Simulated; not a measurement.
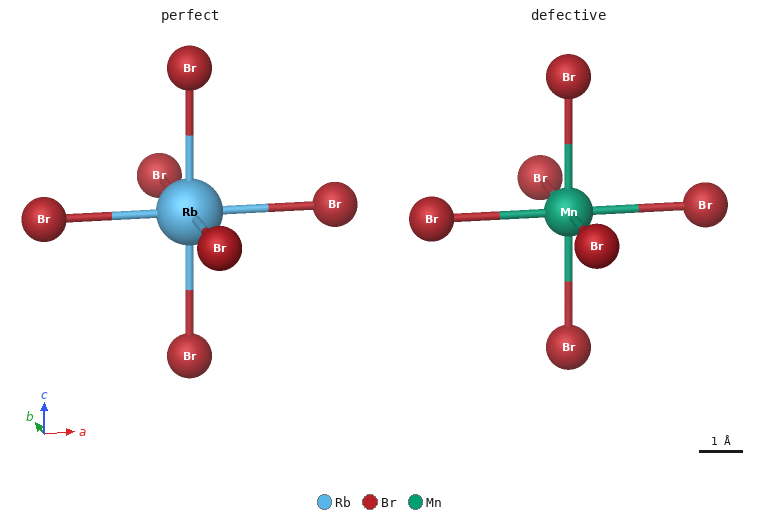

Left: perfect RbBr. Right: the same region with one point defect, after relaxing the atoms in a supercell of 32 sites. The picture is a ball-and-stick view of the atoms within 3.8 Å of one point, seen slightly off an axis.

The calculation used an electronic-structure code, DFT PBE, scalar-relativistic, plane waves, PAW. Settings: plane-wave cutoff 420 eV; k-point mesh 2 × 2 × 2; occupations gaussian; smearing width 0.01 eV; mesh shifted by (0.5, 0.5, 0.5); collinear spin. The cell is small and the k-mesh coarse, so the numbers are rough. The axes drawn are those of the host's conventional cell.

What kind of defect was made?

Answer. A rubidium atom is replaced by manganese.

The charge state of the cell is 0.

What does the relaxation do around it?

Answer. In the host the Rb atom has 6 Br at 3.51 Å; the Mn atom ends with 6 Br at 3.30 Å. Of the host's atoms, a bromine atom moves furthest from its site, by 0.21 Å. The cell's net moment is 6.00 μB. Relaxing the atoms from the host's sites lowers the energy by 0.15 eV. At a tolerance of 0.02 Å the relaxed supercell has space group Im-3m.

Wall times with 32 atoms in the input, where recorded: PBE single point, 10 s; PBE relaxation, 91 s. They ran on 4 threads of Arm Neoverse V2. Each time covers all that its run computed. The machines were shared, so the times are rough. The program was a development build.
